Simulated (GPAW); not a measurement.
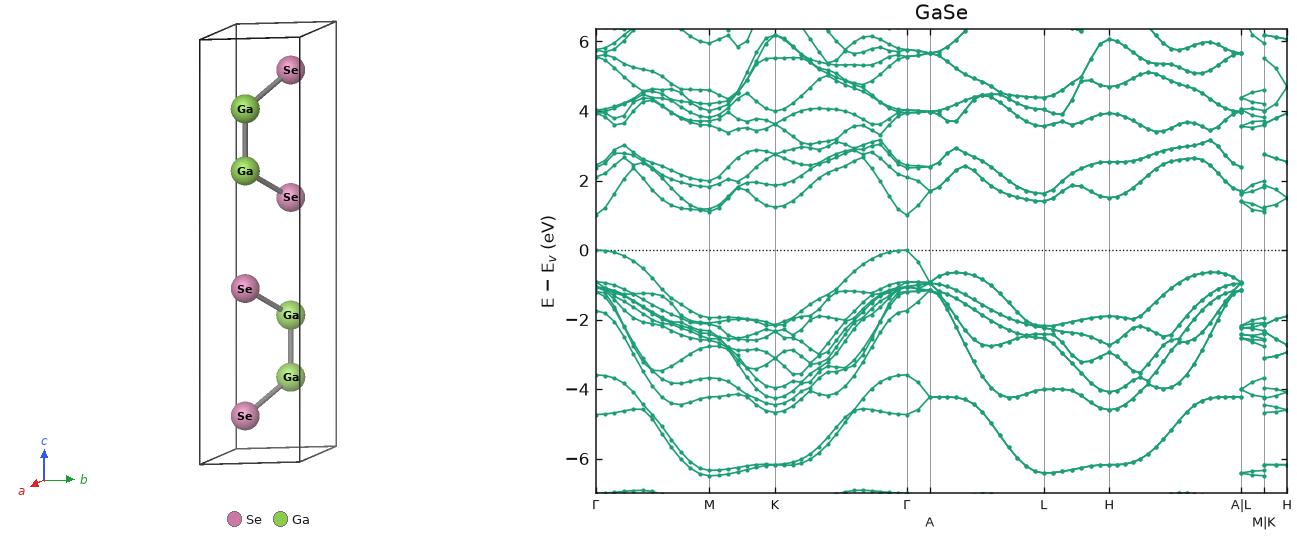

Band structure, beside the structure. Energies are counted from the top of the valence band.

Input of the run:

run.py:
```python
from ase.dft.bandgap import bandgap
from ase.io import read, write
from ase.units import GPa
from gpaw import GPAW, PW

atoms = read('GaSe.xyz')

calc = GPAW(mode=PW(600),
            xc='LDA',
            kpts={'size': (6, 6, 2), 'gamma': True},
            occupations={'name': 'fermi-dirac', 'width': 0.05},
            nbands=35,
            convergence={'density': 1e-05, 'energy': 1e-05},
            maxiter=150,
            txt='gpaw.txt')
atoms.calc = calc
energy = atoms.get_potential_energy()
forces = atoms.get_forces()
stress = atoms.get_stress()
calc.write('gs.gpw')
write('result.traj', atoms)
print(f'Energy: {energy:.6f} eV')
print('Forces (eV/A):')
print(forces.round(4))
print('Stress (GPa):', (stress / GPa).round(3))
print('Fermi level:', round(calc.get_fermi_level(), 4), 'eV')
print(f'Gap: {bandgap(calc)[0]:.4f} eV, direct: {bandgap(calc, direct=True)[0]:.4f} eV')

path = atoms.cell.bandpath('GMKGALHA,LM,KH', npoints=80, eps=1e-4)
bs_calc = calc.fixed_density(kpts=path, symmetry='off', nbands=65,
                             convergence={'bands': 'CBM+6.0', 'eigenstates': 1e-6}, txt='bands.txt')
bs = bs_calc.band_structure()
bs.write('bs.json')
print(f'Gap on the path: {bandgap(bs_calc)[0]:.4f} eV')
```

GaSe.xyz:
```
8
Lattice="3.7420000000 0.0000000000 0.0000000000 -1.8710000000 3.2406670610 0.0000000000 0.0000000000 0.0000000000 15.9190000000" Properties=species:S:1:pos:R:3 pbc="T T T"
Se     1.8710000002      1.0802223536      6.3676000000
Se    -0.0000000002      2.1604447074     14.3271000000
Se     1.8710000002      1.0802223536      1.5919000000
Se    -0.0000000002      2.1604447074      9.5514000000
Ga     1.8710000002      1.0802223536     13.1013370000
Ga    -0.0000000002      2.1604447074      5.1418370000
Ga     1.8710000002      1.0802223536     10.7771630000
Ga    -0.0000000002      2.1604447074      2.8176630000
```

System: GaSe, space group P6_3/mmc (No. 194), 8 atoms in the cell.

Level of theory: LDA, the program's PAW data sets (release 1.2.1) made for this functional, no spin polarisation, no spin-orbit coupling, 6×6×2 k mesh, 600 eV cutoff; code GPAW.

**Is there a gap? Give its size, its kind and where the band edges lie.**

The material is gapped. The gap along this path is 1.01 eV and direct: both edges lie at Γ. At M the lowest conduction band lies only 0.09 eV higher.

**What are the direct gaps at M, L and Γ?**

The direct gaps are 3.05 eV at M, 3.58 eV at L and 1.01 eV at Γ.

**How much do the top valence band and the lowest conduction band disperse along the path?**

The top valence band spans 2.2 eV and the lowest conduction band 1.7 eV.

Forces of over 1 eV/Å show positions far from the minimum, so gaps and moduli don't describe the material at rest. Spin-orbit coupling is left out, which matters for Se. LDA, GGA and most meta-GGA functionals understate gaps. The potentials hold the d shell of Ga in the core, which widens gaps.

The LDA band structure behind this (8 atoms in its input) took 8.6 min of wall time on one thread of Arm Neoverse V1. The host was shared, so the time is rough.
